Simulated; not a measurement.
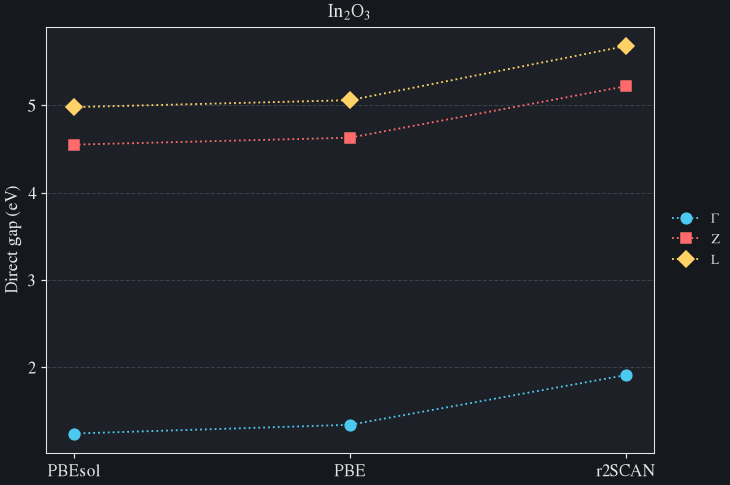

Direct gap at each named k point, by several methods on one cell of corundum-type In₂O₃, space group R-3c (No. 167), 10 atoms in the primitive cell; a = 5.487 Å, c = 14.510 Å (hexagonal axes). All runs are without spin-orbit coupling and carry no moments. In reduced coordinates of the cell that was run, Z is (0.5, 0.5, 0.5) and L is (0.5, 0, 0). The cell is at 8 GPa in PBE. In some of the methods the smallest gap is indirect or lies off these points.

| method | program | Γ (eV) | Z (eV) | L (eV) |
| --- | --- | --- | --- | --- |
| PBEsol | unnamed code | 1.24 | 4.55 | 4.98 |
| PBE | unnamed code | 1.34 | 4.63 | 5.06 |
| r2SCAN | unnamed code | 1.91 | 5.22 | 5.68 |

**Estimate the HSE06 values. It was run as: HSE06, built-in PAW, 4×4×4 k mesh, 420 eV cutoff, Fermi-Dirac smearing of 0.05 eV.**

Exact exchange opens the gap over the semilocal values shown, the highest of which is 1.91 eV (r2SCAN) at Γ. HSE06 gives 2.82 eV at Γ, 6.25 eV at Z and 6.77 eV at L, which is +1.48 eV from PBE at Γ.

**Does HSE06 open these direct gaps by one amount over PBE?**

The shifts are +1.48 eV at Γ, +1.62 eV at Z and +1.71 eV at L, and at points that aren't plotted +1.75 eV (F): over the named points that both runs hold, a spread of 0.27 eV on a mean of 1.64 eV, so one shift describes them only roughly.

**How do the methods rank at Γ?**

From low to high: PBEsol 1.24, PBE 1.34, r2SCAN 1.91, HSE06 2.82 eV.

Settings. PBEsol: built-in PAW, 6×6×6 k mesh, 420 eV cutoff, Fermi-Dirac smearing of 0.05 eV. PBE: built-in PAW, 10×10×10 k mesh, 420 eV cutoff, Fermi-Dirac smearing of 0.05 eV. r2SCAN: built-in PAW, 6×6×6 k mesh, 500 eV cutoff, Fermi-Dirac smearing of 0.05 eV.

These are four of the 5 methods that were run on this cell. The usual form of In2O3 is bixbyite. PBEsol, r2SCAN and HSE06: the PAW data sets were made with another functional. LDA, GGA and most meta-GGA functionals understate gaps. HSE06: the k mesh is thin for exact exchange. Over all k points computed the smallest gap is 1.20 eV in PBEsol and 1.30 eV in PBE. In reduced coordinates of the cell that was run, F is (0.5, 0.5, 0).

Wall-clock times with 10 atoms in the input: PBEsol band structure, 7.8 s on 4 threads; r2SCAN band structure, 13 s on 4 threads; PBE single point, 18 s on 4 threads; HSE06 single point, 29 s on one NVIDIA H100 GPU, with 2 threads. They ran on 2 to 4 threads of various AMD EPYC, Arm Neoverse and Intel Xeon processors, plus one NVIDIA H100 GPU for one of the runs. Each time covers all that its run computed. The hosts were shared, so the times are rough. The program was a development build.
